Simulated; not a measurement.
## Electronic structure of SiMo3 in real space

```
Mo Si
1.0
    -4.88343    0.00000   -4.88343
     0.00000   -4.88343    0.00000
    -4.88343    0.00000    4.88343
Mo Si
12 4
Direct
  0.62500 0.00000 0.12500
  0.12500 0.00000 0.62500
  0.75000 0.25000 0.75000
  0.25000 0.25000 0.25000
  0.87500 0.00000 0.37500
  0.37500 0.00000 0.87500
  0.75000 0.75000 0.75000
  0.25000 0.75000 0.25000
  0.62500 0.50000 0.37500
  0.12500 0.50000 0.87500
  0.87500 0.50000 0.12500
  0.37500 0.50000 0.62500
  0.00000 0.00000 0.00000
  0.50000 0.00000 0.50000
  0.00000 0.50000 0.50000
  0.50000 0.50000 0.00000
```

Space group Pm-3n; computed pressure about 3 GPa in this cell; computed without spin polarisation.

Level of theory: DFT, PAW plane waves, PBE.

Core electrons are frozen (PAW), and the valence fields are smoothed inside the atomic spheres.

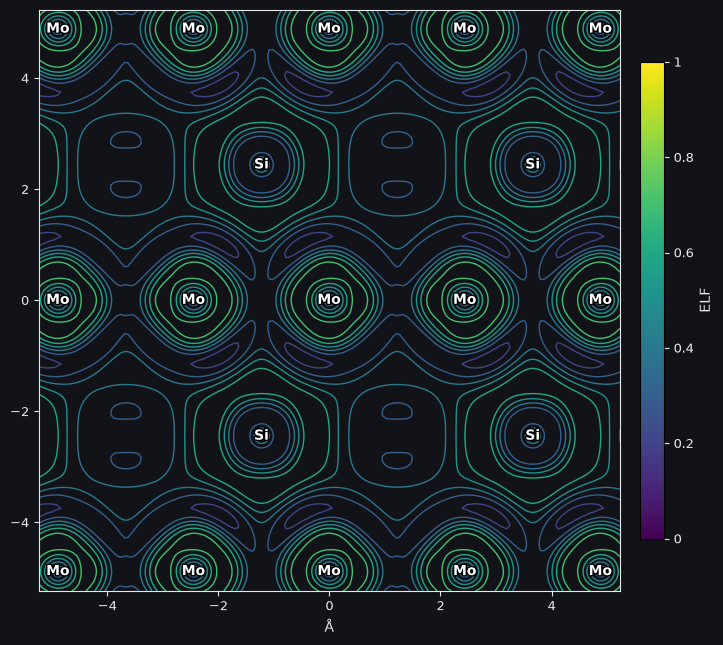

Figure 1. ELF on the (101̄) plane of the calculation cell with its axes reversed.

**Read the bonding off the picture.**

The plane passes through Mo and Si nuclei.
Mo–Mo (2.44 Å): the ELF is about 0.30 at the midpoint.
Si–Mo (2.73 Å): the ELF peaks at about 0.65 in the valence shell of Si, 0.9 Å from its nucleus, and is about 0.30 at the midpoint.
The features right at Mo lie inside the PAW spheres, where the map follows smoothed inner orbitals and isn't to be read closely.

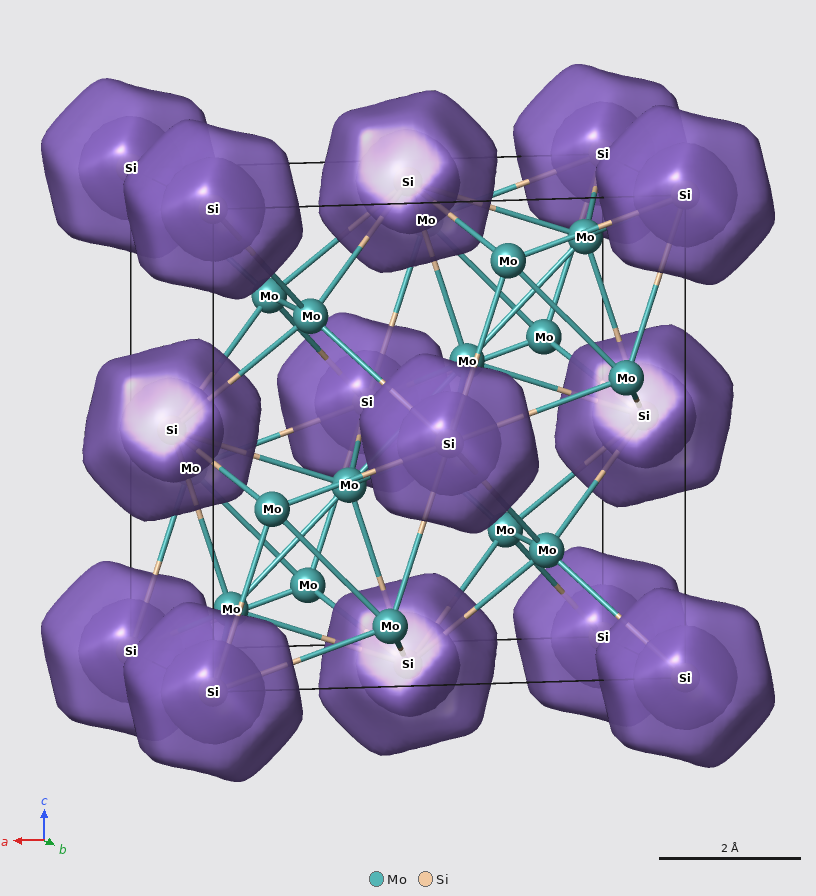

Figure 2. Isosurface of the ELF at 0.55 (purple), seen at an oblique angle. Core shells are left out. Sticks mark near contacts.

**Where are the electrons localised?**

At this value the surface marks out four regions wrapped around Si (the valence shell of each), counted in one cell of 16 atoms. Regions shared between cells count once.

**Which way does charge flow, and how much by Bader's partition?**

Electrons move from Mo towards Si. Bader charges: Mo +0.17 and Si −0.50 e.

**Metal or insulator at this level of theory?**

It has no gap at the Fermi level at this level of theory.

Run time: the run behind this (16 atoms in its input) took 2.9 min (wall time) on one thread (processor not recorded). The program was a development build.
